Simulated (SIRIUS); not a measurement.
# A series of single points on CdSe

System: CdSe (F-43m, 2 atoms in the cell).
Method: Kohn-Sham DFT of a periodic cell, PBEsol, dojo-sr-pbesol-0.4.1-standard, no spin polarisation (SIRIUS 7.12.0).

The 7 runs differ only in the geometry, by an even scaling of the cell at fixed fractional positions. The structure derives from a Materials Project entry.

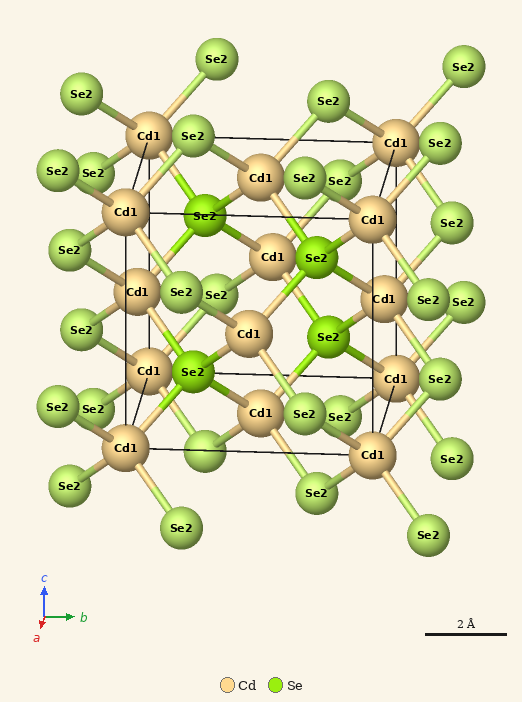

Figure 1. The structure of run 4 (ball-and-stick view of the cell 4 times as large as that of the calculation, set on its symmetry axes, seen at an oblique angle; neighbours outside the cell are drawn fainter; atoms are numbered from 1 in the order of the input). An atom can appear more than once, as a periodic image.

## Input of run 4
```
{
  "control": {
    "processing_unit": "cpu",
    "verbosity": 2,
    "num_bands_to_print": 27,
    "print_forces": true,
    "print_stress": true
  },
  "parameters": {
    "electronic_structure_method": "pseudopotential",
    "xc_functionals": ["XC_GGA_X_PBE_SOL", "XC_GGA_C_PBE_SOL"],
    "gk_cutoff": 10.1,
    "pw_cutoff": 20.2,
    "ngridk": [8, 8, 8],
    "shiftk": [0, 0, 0],
    "smearing": "fermi_dirac",
    "smearing_width": 0.0018374661,
    "num_bands": 27,
    "num_mag_dims": 0,
    "num_dft_iter": 100,
    "energy_tol": 1e-08,
    "density_tol": 1e-06
  },
  "iterative_solver": {
    "type": "davidson",
    "min_tolerance": 1e-10
  },
  "mixer": {
    "type": "anderson",
    "beta": 0.7,
    "max_history": 8
  },
  "settings": {
    "tol_ne": 1e-10,
    "pseudo_grid_cutoff": 6.5
  },
  "unit_cell": {
    "lattice_vectors": [
      [0.0, 0.707106781187, 0.707106781187],
      [0.707106781187, 0.0, 0.707106781187],
      [0.707106781187, 0.707106781187, 0.0]
    ],
    "lattice_vectors_scale": 8.2052270577,
    "atom_coordinate_units": "lattice",
    "atom_types": ["Cd", "Se"],
    "atom_files": {
      "Se": "Se.json",
      "Cd": "Cd.json"
    },
    "atoms": {
      "Cd": [
        [0.0, 0.0, 0.0]
      ],
      "Se": [
        [0.25, 0.25, 0.25]
      ]
    }
  }
}
```

Command:
```bash
upf_to_json Se.upf
upf_to_json Cd.upf
OMP_NUM_THREADS=4 sirius.scf --input=sirius.json --output=out.json --task=0
```

Lattice vectors (Å) and fractional positions of run 4:
```
   0.000000    3.070271    3.070271
   3.070271    0.000000    3.070271
   3.070271    3.070271    0.000000
Cd  0.000000  0.000000  0.000000
Se  0.250000  0.250000  0.250000
```

Run 2 has the same physical settings and fractional positions; its lattice vectors (Å) are:
```
   0.000000    3.028776    3.028776
   3.028776    0.000000    3.028776
   3.028776    3.028776    0.000000
```

## Results, with one run withheld

| run | volume per atom (Å³) | free energy per atom, from the lowest run given (meV) | pressure (GPa) | gap on the mesh (eV) |
| --- | --- | --- | --- | --- |
| 1 | 27.206 | 5.09 | 1.86 | 0.55 |
| 2 | 27.784 | ? | ? | ? |
| 3 | 28.363 | 0.00 | −0.45 | 0.46 |
| 4 | 28.942 | 3.24 | −1.41 | 0.43 |
| 5 | 29.521 | 9.78 | −2.27 | 0.39 |
| 6 | 30.100 | 19.24 | −3.03 | 0.35 |
| 7 | 30.679 | 31.30 | −3.71 | 0.31 |

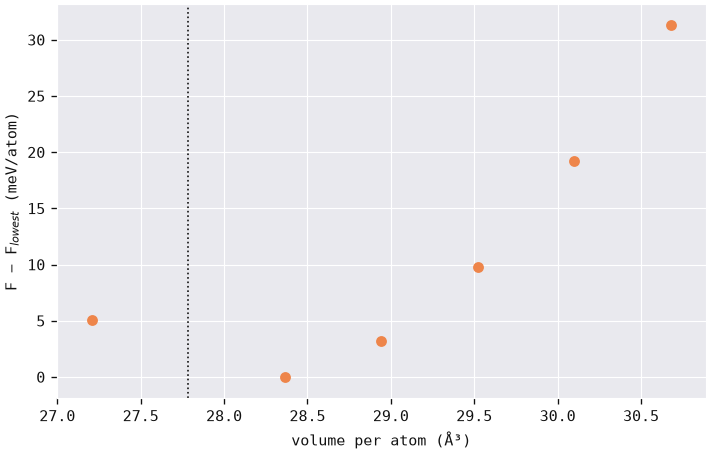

Figure 2. Free energy per atom of the runs given; the dotted line marks run 2.

Fit the runs given and predict run 2.

A cubic polynomial in V^(−2/3) (the Birch–Murnaghan form), fitted to the 6 runs given, misses them by under 0.01 meV per atom. With x = V^(−2/3) − 0.10571 Å⁻², it reads F = 4.6701 − 4145.2 x + 8.5944e+05 x² + 3.1052e+06 x³ (meV per atom). At run 2 it gives 0.46 meV per atom, and the run itself gives 0.46. The slope of the fit gives a pressure −dF/dV of 0.68 GPa there, and the run prints 0.64 GPa. The fit has its minimum at 28.140 Å³ per atom, where V d²F/dV² gives 52.1 GPa: the bulk modulus at this level, since symmetry fixes the shape and the positions. The gap on the mesh goes, without turning, from 0.55 eV in run 1 to 0.31 eV in run 7; run 2 has 0.50 eV. These are gaps of this functional on this mesh, which can miss the band edges; they aren't the measured gap.

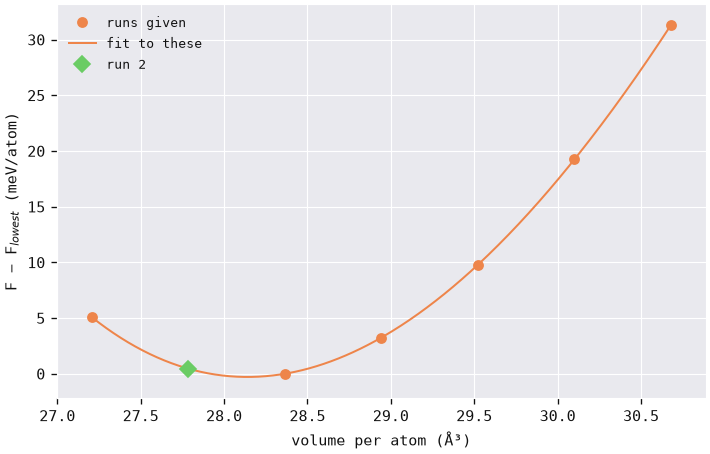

Figure 3. The fit and the withheld run.

## Some lines of the output (run 2)
```
[...]
[find] Free energy (E-TS)             :    -296.35889017 (Ha),    -592.71778033 (Ry)
[find] band gap (eV)                  :       0.50457522
[find] Efermi                         :       0.29805671
[find] Total energy                   :    -296.35888890 (Ha),    -592.71777781 (Ry)
[find] Free energy (E-TS)             :    -296.35889017 (Ha),    -592.71778034 (Ry)
[find] band gap (eV)                  :       0.50455277
[find] Efermi                         :       0.29805782
[find] Free energy (E-TS)             :    -296.35889017 (Ha),    -592.71778035 (Ry)
[find] band gap (eV)                  :       0.50456292
[find] Efermi                         :       0.29805791
[find] band gap (eV)                  :       0.50456875
[find] Efermi                         :       0.29805761
[find] band gap (eV)                  :       0.50457001
[find] Efermi                         :       0.29805759
```

Time and hardware: 7 timed runs behind this (PBEsol single point; inputs of 2 atoms) took 43 to 45 s of wall time each (median 45 s), on 4 threads of Intel Xeon Platinum 8259CL (Skylake/Cascade Lake). The hosts were shared, so the times are rough.
